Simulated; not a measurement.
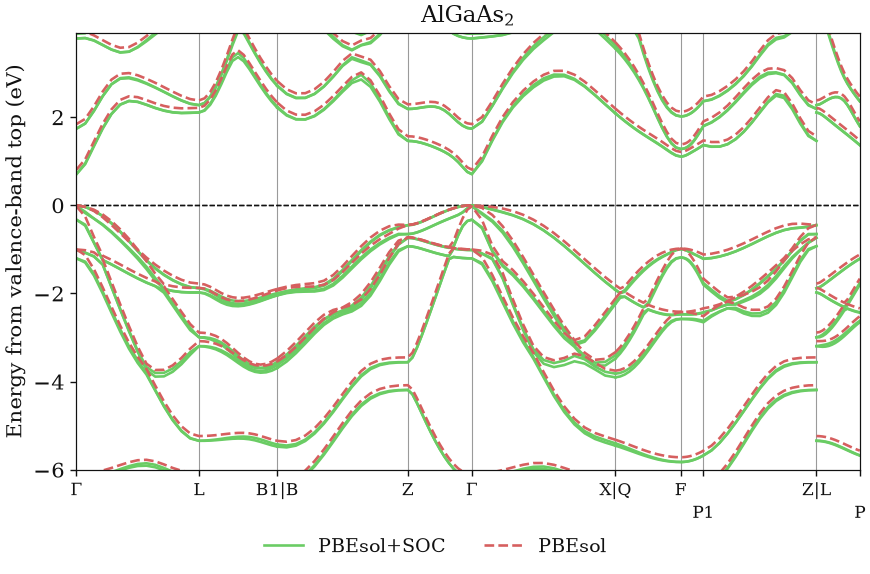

Band structures of AlGaAs₂, space group R3m (No. 160), 4 atoms in the primitive cell (a = 4.011 Å, c = 19.638 Å (hexagonal axes)), by two methods on the same cell. Each is counted from its own valence-band top.

### What changes from one method to the other?

PBEsol+SOC gives a gap of 0.71 eV along the path and PBEsol gives a gap of 0.81 eV along the path.

Settings. PBEsol+SOC: built-in PAW, spin-orbit coupling, no magnetisation, 8×8×8 k mesh, 420 eV cutoff, Fermi-Dirac smearing of 0.05 eV. PBEsol: built-in PAW, no spin polarisation, no spin-orbit coupling, 8×8×8 k mesh, 420 eV cutoff, Fermi-Dirac smearing of 0.05 eV.

In reduced coordinates of the cell that was run, L is (0.5, 0, 0), B1 is (0.5, 0.188, −0.188), B is (0.812, 0.5, 0.188), Z is (0.5, 0.5, 0.5), X is (0.344, 0, −0.344), Q is (0.656, 0.344, 0), F is (0.5, 0.5, 0), P1 is (0.656, 0.656, 0.188) and P is (0.812, 0.344, 0.344). Bands are joined in order of energy. The PAW data sets were made with another functional. LDA, GGA and most meta-GGA functionals understate gaps. The cell comes from a database of computed structures, and whether it is the stable form of this composition wasn't checked.

Wall times with 4 atoms in the input: PBEsol band structure, 44 s on one thread of Intel Xeon at 2.3 GHz; PBEsol band structure with spin-orbit coupling, 93 s on 2 threads of Arm Neoverse V2. The times give a sense of scale, and aren't a controlled comparison. The hosts were shared, and the program was a development build.
